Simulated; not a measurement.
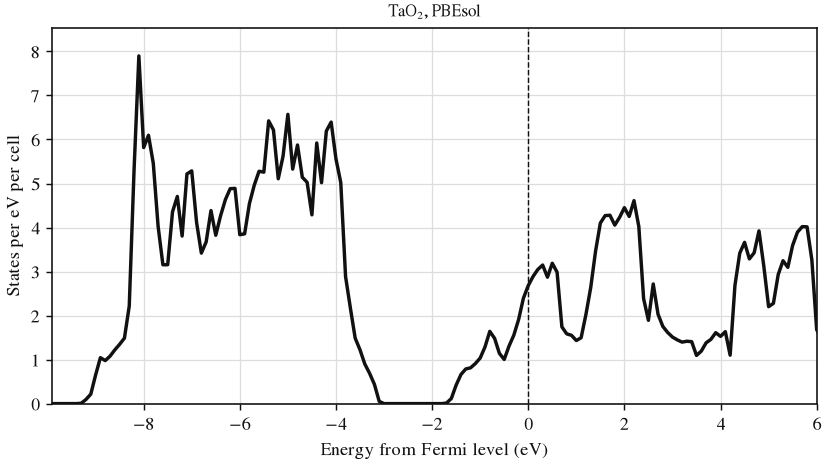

Density of states. Energies are counted from the Fermi level.

System: TaO$_{2}$, space group P4_2/mnm (No. 136), 6 atoms in the cell.

Space group P4_2/mnm (No. 136). a = 5.007 Å, b = 5.007 Å, c = 2.876 Å, α = 90.00°, β = 90.00°, γ = 90.00°
```
atom  site  symmetry       x       y       z
  Ta    2b      m.mm  0.5000  0.5000  0.0000
   O    4f      m.2m  0.7853  0.7853  0.0000
```

PBEsol, built-in PAW, no spin polarisation, no spin-orbit coupling, 6×6×8 k mesh in the self-consistent step, 420 eV cutoff, Fermi-Dirac smearing of 0.05 eV.

Question: What is the density of states at the Fermi level?

Answer: It is a metal. The density of states at the Fermi level is about 2.6 per eV and cell (mean within 0.25 eV), or 0.43 per atom.

The density of states comes from the program's own step for it, whose mesh and broadening can differ from those of the self-consistent step. Spin-orbit coupling is left out, which matters for Ta. The PAW data sets were made with another functional. The k mesh is thin for a metal, so its Fermi level is uncertain. The cell is at −8 GPa in this functional. The cell comes from a database of computed structures, and whether it is the stable form of this composition wasn't checked. The k mesh is thin for a density of states, so fine features aren't converged.

Time and hardware: a run of the calculation behind this (6 atoms in its input) took 13 s of wall time on 2 threads of Arm Neoverse N1, with a peak memory of 0.4 GiB. Launch command: `dft run input.yaml --threads 2 --pin off --max-ram 5632MiB --backend cpu --events-out ev --progress --plain --runs-dir out`. The host was shared with other jobs. The program was a development build.
